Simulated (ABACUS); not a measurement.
**Geometry relaxation, with input and output: V (part 3 of 3)**

The same run, continued: V (1 atom in the cell); Kohn-Sham DFT of a periodic cell, revPBE, GBRV ultrasoft 1.5 PBE, spin-polarised (ABACUS 3.10.1); cutoff 544.23 eV, 10×10×10 k-mesh, fermi-dirac of 0.05 eV, collinear spins. The structure derives from an entry of the Crystallography Open Database.

Geometry of the input (Å; fractional positions):
```
-1.5144  1.5144  1.5144
1.5144  -1.5144  1.5144
1.5144  1.5144  -1.5144
V  0.0000  0.0000  0.0000
```

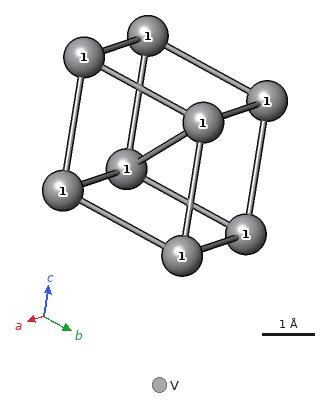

**Figure 1.** The input geometry (ball-and-stick view of the cell of the calculation, seen slightly off an axis; atoms are numbered from 1 in the order of the input).

File V.cif:
```
data_V
_cell_length_a 3.02870000
_cell_length_b 3.02870000
_cell_length_c 3.02870000
_cell_angle_alpha 90.00000000
_cell_angle_beta 90.00000000
_cell_angle_gamma 90.00000000
_space_group_name_H-M_alt 'Im-3m'
_space_group_name_Hall '-I 4 2 3'
_space_group_IT_number 229
loop_
_space_group_symop_operation_xyz
'x,y,z'
'-x,-y,-z'
'-y,x,z'
'y,-x,-z'
'-x,-y,z'
'x,y,-z'
'y,-x,z'
'-y,x,-z'
'x,-y,-z'
'-x,y,z'
'-y,-x,-z'
'y,x,z'
'-x,y,-z'
'x,-y,z'
'y,x,-z'
'-y,-x,z'
'z,x,y'
'-z,-x,-y'
'z,-y,x'
'-z,y,-x'
'z,-x,-y'
'-z,x,y'
'z,y,-x'
'-z,-y,x'
'-z,x,-y'
'z,-x,y'
'-z,-y,-x'
'z,y,x'
'-z,-x,y'
'z,x,-y'
'-z,y,x'
'z,-y,-x'
'y,z,x'
'-y,-z,-x'
'x,z,-y'
'-x,-z,y'
'-y,z,-x'
'y,-z,x'
'-x,z,y'
'x,-z,-y'
'-y,-z,x'
'y,z,-x'
'-x,-z,-y'
'x,z,y'
'y,-z,-x'
'-y,z,x'
'x,-z,y'
'-x,z,-y'
'x+1/2,y+1/2,z+1/2'
'-x+1/2,-y+1/2,-z+1/2'
'-y+1/2,x+1/2,z+1/2'
'y+1/2,-x+1/2,-z+1/2'
'-x+1/2,-y+1/2,z+1/2'
'x+1/2,y+1/2,-z+1/2'
'y+1/2,-x+1/2,z+1/2'
'-y+1/2,x+1/2,-z+1/2'
'x+1/2,-y+1/2,-z+1/2'
'-x+1/2,y+1/2,z+1/2'
'-y+1/2,-x+1/2,-z+1/2'
'y+1/2,x+1/2,z+1/2'
'-x+1/2,y+1/2,-z+1/2'
'x+1/2,-y+1/2,z+1/2'
'y+1/2,x+1/2,-z+1/2'
'-y+1/2,-x+1/2,z+1/2'
'z+1/2,x+1/2,y+1/2'
'-z+1/2,-x+1/2,-y+1/2'
'z+1/2,-y+1/2,x+1/2'
'-z+1/2,y+1/2,-x+1/2'
'z+1/2,-x+1/2,-y+1/2'
'-z+1/2,x+1/2,y+1/2'
'z+1/2,y+1/2,-x+1/2'
'-z+1/2,-y+1/2,x+1/2'
'-z+1/2,x+1/2,-y+1/2'
'z+1/2,-x+1/2,y+1/2'
'-z+1/2,-y+1/2,-x+1/2'
'z+1/2,y+1/2,x+1/2'
'-z+1/2,-x+1/2,y+1/2'
'z+1/2,x+1/2,-y+1/2'
'-z+1/2,y+1/2,x+1/2'
'z+1/2,-y+1/2,-x+1/2'
'y+1/2,z+1/2,x+1/2'
'-y+1/2,-z+1/2,-x+1/2'
'x+1/2,z+1/2,-y+1/2'
'-x+1/2,-z+1/2,y+1/2'
'-y+1/2,z+1/2,-x+1/2'
'y+1/2,-z+1/2,x+1/2'
'-x+1/2,z+1/2,y+1/2'
'x+1/2,-z+1/2,-y+1/2'
'-y+1/2,-z+1/2,x+1/2'
'y+1/2,z+1/2,-x+1/2'
'-x+1/2,-z+1/2,-y+1/2'
'x+1/2,z+1/2,y+1/2'
'y+1/2,-z+1/2,-x+1/2'
'-y+1/2,z+1/2,x+1/2'
'x+1/2,-z+1/2,y+1/2'
'-x+1/2,z+1/2,-y+1/2'
loop_
_atom_site_label
_atom_site_type_symbol
_atom_site_symmetry_multiplicity
_atom_site_Wyckoff_symbol
_atom_site_fract_x
_atom_site_fract_y
_atom_site_fract_z
_atom_site_occupancy
V1 V 2 a 0.0000000000 0.0000000000 0.0000000000 1
```

File INPUT:
```
INPUT_PARAMETERS
suffix              V
calculation         cell-relax
basis_type          pw
pseudo_dir          ./
symmetry            1
dft_functional      revpbe
ecutwfc             40
pseudo_rcut         10
nspin               2
nbands              12
ks_solver           dav
smearing_method     fd
smearing_sigma      0.00367493
scf_thr             1e-08
scf_nmax            100
mixing_type         broyden
mixing_beta         0.4
cal_force           1
cal_stress          1
ecutrho             320
relax_nmax          60
force_thr_ev        0.01
relax_method        cg
out_stru            1
stress_thr          1
kpar                4
```

File STRU:
```
ATOMIC_SPECIES
V 50.9415 v_pbe_v1.4.uspp.F.UPF

LATTICE_CONSTANT
1.8897261258

LATTICE_VECTORS
-1.5143500000 1.5143500000 1.5143500000
1.5143500000 -1.5143500000 1.5143500000
1.5143500000 1.5143500000 -1.5143500000

ATOMIC_POSITIONS
Direct

V
0.0
1
-0.0000000000 0.0000000000 0.0000000000 1 1 1 mag 2.0
```

File KPT:
```
K_POINTS
0
Gamma
10 10 10 0 0 0
```

Launched with:
```bash
OMP_NUM_THREADS=1 python run_abacus.py > log
```

Key numbers:

- outcome: converged
- space group (tolerance 0.01 Å): Im-3m (229)
- electrons treated: 13
- free energy: −1974.2935 eV
- Fermi energy: 16.266 eV
- gap on the k-point mesh: none (metallic)
- net moment of the cell: 0.00 μB
- integrated absolute moment: 0.00 μB
- pressure: −0.01 GPa
- final volume: 13.74 Å³
- largest force (length of the vector) at the end: under 0.001 eV/Å
- final cell: a = 2.613 Å, b = 2.613 Å, c = 2.613 Å, α = 109.47°, β = 109.47°, γ = 109.47°
- hardware: 4 threads of AMD EPYC (Zen 4), 16 GiB of memory available, shared host
